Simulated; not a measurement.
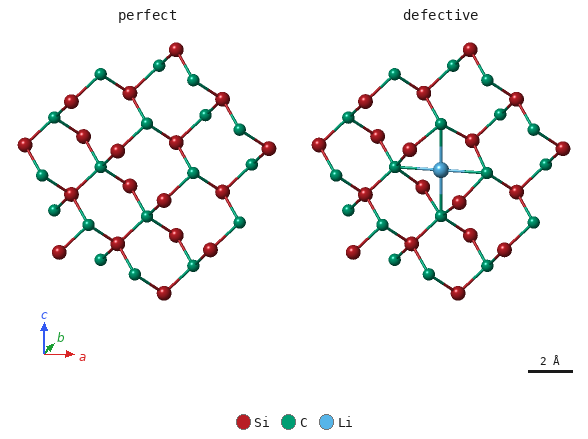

Left: perfect SiC. Right: the same region with one point defect, after relaxing the atoms in a supercell of 54 sites. A ball-and-stick model of the atoms within 6.0 Å of one point, in a slice 3.4 Å thick across the line of sight, seen slightly off an axis.

Method: DFT PBE, scalar-relativistic, plane waves, PAW. Set-up: plane-wave cutoff 420 eV; k-point mesh 1 × 1 × 1; occupations gaussian; smearing width 0.01 eV; no spin polarisation. The cell is small and the k-mesh coarse, so the numbers are rough. A uniform background neutralises the charged cell. The axes drawn are those of the host's conventional cell.

Question: Which defect is it?

Answer: An extra lithium atom is put between the host's atoms (an interstitial).

The charge state of the cell is +1.

Question: How does the lattice respond?

Answer: The Li atom starts with 4 Si at 1.90 Å, 6 C at 2.19 Å around its place and ends with 4 Si at 2.03 Å, 6 C at 2.17 Å. Of the host's atoms, a silicon atom moves furthest from its site, by 0.13 Å.

Wall time of the runs, where recorded: PBE single point (54 atoms), 2.1 s; PBE relaxation (55 atoms), 8.5 s. They ran on 4 threads of Arm Neoverse V2. This isn't a like-for-like benchmark. The machines were shared, so the times are rough. The program was a development build.
